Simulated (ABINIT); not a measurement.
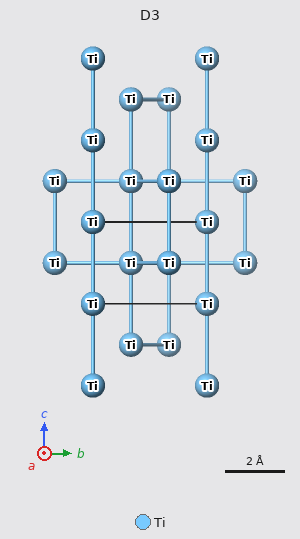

A crystal of Ti (set up in P6/mmm), relaxed (cell and atoms) with several dispersion corrections. The picture shows the result with D3. Style: ball-and-stick. Shown: the cell of the calculation, repeated 1 × 1 × 2 with one cell outlined, along the a axis.

Computed with ABINIT 10.8.3: PBE, JTH PAW PBE v2.0. Set-up: plane-wave cutoff 408.2 eV; k-point mesh 7 × 7 × 9; occupations fermi-dirac; smearing width 0.05 eV; optimiser BFGS; force threshold 0.02 eV/Å; no spin polarisation.

```csv
dispersion correction,volume (Å³/atom),a (Å),c (Å)
D4,?,?,?
D3,16.391,4.507,2.796
none,17.178,4.582,2.834
D3(BJ),16.284,4.501,2.785
```

Fill in the missing row.

With D4 the volume falls between D3 (16.391) and none (17.178). The calculation gives 16.892 Å³/atom (a = 4.556 Å, c = 2.819 Å). In order of volume: D3(BJ) < D3 < D4 < none; the spread is 5.5 %.

Whether another phase lies lower wasn't checked.

Wall times with 3 atoms in the input: PBE+D4 cell relaxation, 98 s; PBE cell relaxation, 99 s; PBE+D3(BJ) cell relaxation, 2.1 min; PBE+D3 cell relaxation, 2.6 min. They ran on one thread of Arm Neoverse V2. The times give a sense of scale, and aren't a controlled comparison. The hosts were shared with other jobs.
